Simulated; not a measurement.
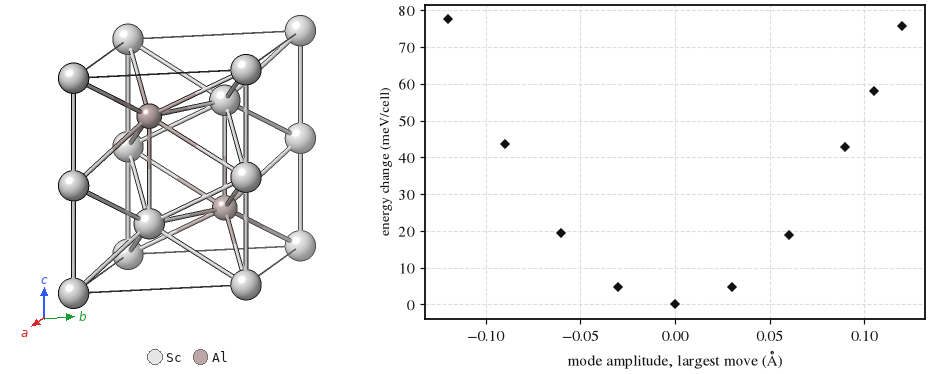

The picture above shows the energy change against mode amplitude for Sc₂Al, space group P6_3/mmc (No. 194). The cell is drawn beside the plot.

The given structure:
```yaml
crystal:
  lattice:
    - [4.85090, 0.00000, 0.00000]
    - [-2.42545, 4.20100, 0.00000]
    - [0.00000, 0.00000, 6.08545]
  atoms:
    - { symbol: Sc, position: [0.00000, 0.00000, 0.00000] }
    - { symbol: Sc, position: [0.00000, 0.00000, 0.50000] }
    - { symbol: Sc, position: [0.33333, 0.66667, 0.75000] }
    - { symbol: Sc, position: [0.66667, 0.33333, 0.25000] }
    - { symbol: Al, position: [0.33333, 0.66667, 0.25000] }
    - { symbol: Al, position: [0.66667, 0.33333, 0.75000] }
```

Displacement pattern for amplitude 1 (x, y, z for each atom, in the order of the cell):
```tsv
atom	x	y	z
Sc1	0.00	0.00	0.00
Sc2	0.00	0.00	0.00
Sc3	-0.71	-0.71	0.00
Sc4	0.71	0.71	0.00
Al5	0.67	0.67	0.00
Al6	-0.67	-0.67	0.00
```

Calculation: a normal mode of the cell frozen into a crystal at growing amplitude, by plane-wave density functional theory with PAW datasets, free energies less that of the undisturbed cell; scalar-relativistic. Level: PBEsol, no spin polarisation.

wave cutoff 420 eV; k mesh 12×12×8; occupations Gaussian; smearing width 0.15 eV; k shift (0, 0, 0) (mesh steps); start relaxed.

### Is the given structure stable along this path?

Yes: the energy rises on both sides of the starting structure, which is therefore a minimum along this path.

### What does the calculation give for the harmonic force constant k (E = k x²/2 near the start)?

10.6 eV/Å².

The computed values:

```
mode amplitude, largest move (Å)  energy change (meV/cell)
                          -0.120                      77.6
                          -0.090                      43.5
                          -0.060                      19.3
                          -0.030                       4.8
                           0.000                       0.0
                           0.030                       4.8
                           0.060                      19.0
                           0.090                      42.7
                           0.105                      58.1
                           0.120                      75.8
```

Timing: 10 of the runs behind this (PBEsol single point; inputs of 6 atoms) needed 28 to 44 s of wall time each (median 34 s), on 1 to 2 threads of Arm Neoverse V2 or Intel Xeon Platinum 8259CL (Skylake/Cascade Lake). Launch command of the longest: `dft run input.yaml --threads 2 --pin off --max-ram 5120MiB --backend cpu --events-out ev --progress --plain --runs-dir out`. The hosts were shared, and the program was a development build.
